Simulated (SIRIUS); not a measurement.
# TiPt: 7 runs along one coordinate

System: TiPt (Pm-3m, 2 atoms in the cell).
Method: Kohn-Sham DFT of a periodic cell, PBEsol, dojo-sr-pbesol-0.4.1-standard, no spin polarisation (SIRIUS 7.12.0).

The 7 runs differ only in the geometry, by an even scaling of the cell at fixed fractional positions. The structure derives from an entry of the Crystallography Open Database.

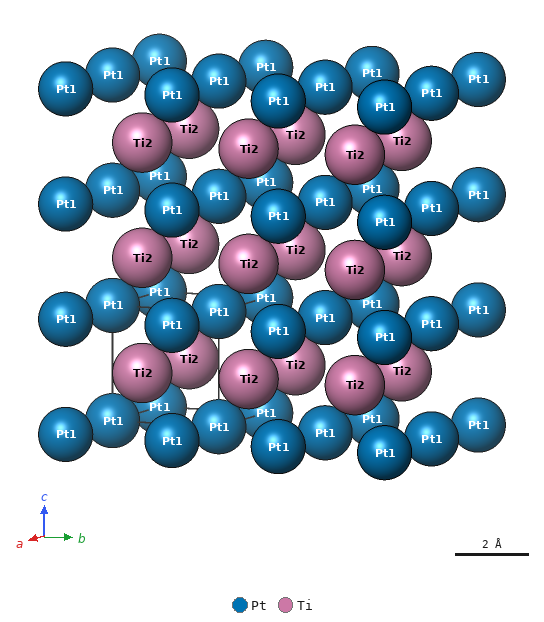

Figure 1. The structure of run 4 (spheres-only view of the cell of the calculation, repeated 2 × 3 × 3, seen slightly off an axis; atoms are numbered from 1 in the order of the input).

**Input of run 4**
```
{
  "control": {
    "processing_unit": "cpu",
    "verbosity": 2,
    "num_bands_to_print": 23,
    "print_forces": true,
    "print_stress": true
  },
  "parameters": {
    "electronic_structure_method": "pseudopotential",
    "xc_functionals": ["XC_GGA_X_PBE_SOL", "XC_GGA_C_PBE_SOL"],
    "gk_cutoff": 9.2,
    "pw_cutoff": 18.4,
    "ngridk": [8, 8, 8],
    "shiftk": [0, 0, 0],
    "smearing": "fermi_dirac",
    "smearing_width": 0.0018374661,
    "num_bands": 23,
    "num_mag_dims": 0,
    "num_dft_iter": 100,
    "energy_tol": 1e-08,
    "density_tol": 1e-06
  },
  "iterative_solver": {
    "type": "davidson",
    "min_tolerance": 1e-10
  },
  "mixer": {
    "type": "anderson",
    "beta": 0.7,
    "max_history": 8
  },
  "settings": {
    "tol_ne": 1e-10,
    "pseudo_grid_cutoff": 6.5
  },
  "unit_cell": {
    "lattice_vectors": [
      [6.032005789805, 0.0, 0.0],
      [0.0, 6.032005789805, 0.0],
      [0.0, 0.0, 6.032005789805]
    ],
    "atom_coordinate_units": "lattice",
    "atom_types": ["Pt", "Ti"],
    "atom_files": {
      "Pt": "Pt.json",
      "Ti": "Ti.json"
    },
    "atoms": {
      "Pt": [
        [0.0, 0.0, 0.0]
      ],
      "Ti": [
        [0.5, 0.5, 0.5]
      ]
    }
  }
}
```

Command:
```bash
upf_to_json Pt.upf
upf_to_json Ti.upf
OMP_NUM_THREADS=1 sirius.scf --input=sirius.json --output=out.json --task=0
```

Run 2 differs from it as follows:
```diff
-      [6.032005789805, 0.0, 0.0],
-      [0.0, 6.032005789805, 0.0],
-      [0.0, 0.0, 6.032005789805]
+      [5.95048220449, 0.0, 0.0],
+      [0.0, 5.95048220449, 0.0],
+      [0.0, 0.0, 5.95048220449]
```

**Results, with one run withheld**

| run | volume per atom (Å³) | free energy per atom, from the lowest run given (meV) | pressure (GPa) |
| --- | --- | --- | --- |
| 1 | 15.286 | 0.00 | 2.64 |
| 2 | 15.611 | ? | ? |
| 3 | 15.936 | 6.37 | −5.50 |
| 4 | 16.261 | 21.03 | −8.91 |
| 5 | 16.587 | 42.22 | −11.95 |
| 6 | 16.912 | 69.23 | −14.64 |
| 7 | 17.237 | 101.39 | −17.03 |

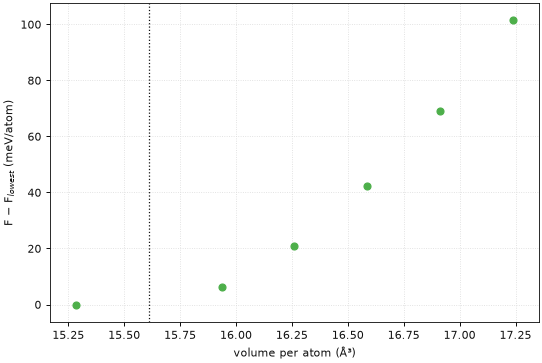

Figure 2. Free energy per atom of the runs given; the dotted line marks run 2.

Fit the runs given and predict run 2.

A cubic polynomial in V^(−2/3) (the Birch–Murnaghan form), fitted to the 6 runs given, misses them by at most 0.02 meV per atom. With x = V^(−2/3) − 0.15524 Å⁻², it reads F = 26.131 − 9603.5 x + 8.2381e+05 x² + 1.3569e+06 x³ (meV per atom). At run 2 it gives −0.92 meV per atom, and the run itself gives −0.95. The slope of the fit gives a pressure −dF/dV of −1.65 GPa there, and the run prints −1.67 GPa. The fit has its minimum at 15.482 Å³ per atom, where V d²F/dV² gives 202 GPa: the bulk modulus at this level, since symmetry fixes the shape and the positions.

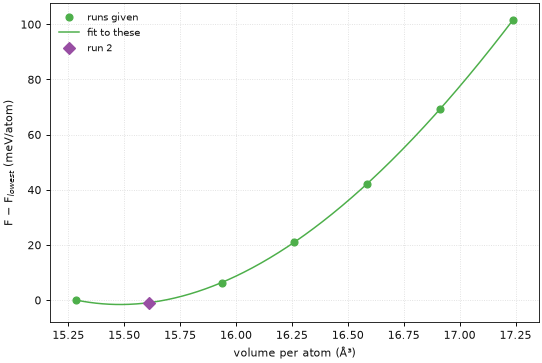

Figure 3. The fit and the withheld run.

**Some lines of the output (run 2)**
```
[...]
[find] Total energy                   :    -189.91425436 (Ha),    -379.82850871 (Ry)
[find] Free energy (E-TS)             :    -189.91525824 (Ha),    -379.83051649 (Ry)
[find] Efermi                         :       0.70752320
[find] Total energy                   :    -189.91425432 (Ha),    -379.82850864 (Ry)
[find] Free energy (E-TS)             :    -189.91525826 (Ha),    -379.83051651 (Ry)
[find] Efermi                         :       0.70751863
[find] Free energy (E-TS)             :    -189.91525826 (Ha),    -379.83051652 (Ry)
[find] Efermi                         :       0.70751846
[find] Total energy                   :    -189.91425435 (Ha),    -379.82850870 (Ry)
[find] Efermi                         :       0.70751919
[find] Total energy                   :    -189.91425435 (Ha),    -379.82850871 (Ry)
[find] Efermi                         :       0.70751930
[find] Total energy                   :    -189.91425436 (Ha),    -379.82850872 (Ry)
[find] Efermi                         :       0.70751942
```

Notes: Spin–orbit coupling is left out, which matters for Pt.

Run times: 7 timed runs behind this (PBEsol single point; inputs of 2 atoms) needed 27 to 46 s of wall time each (median 29 s), on one thread of Intel Xeon 6975P-C (Granite Rapids). The hosts were shared, so the times are rough.
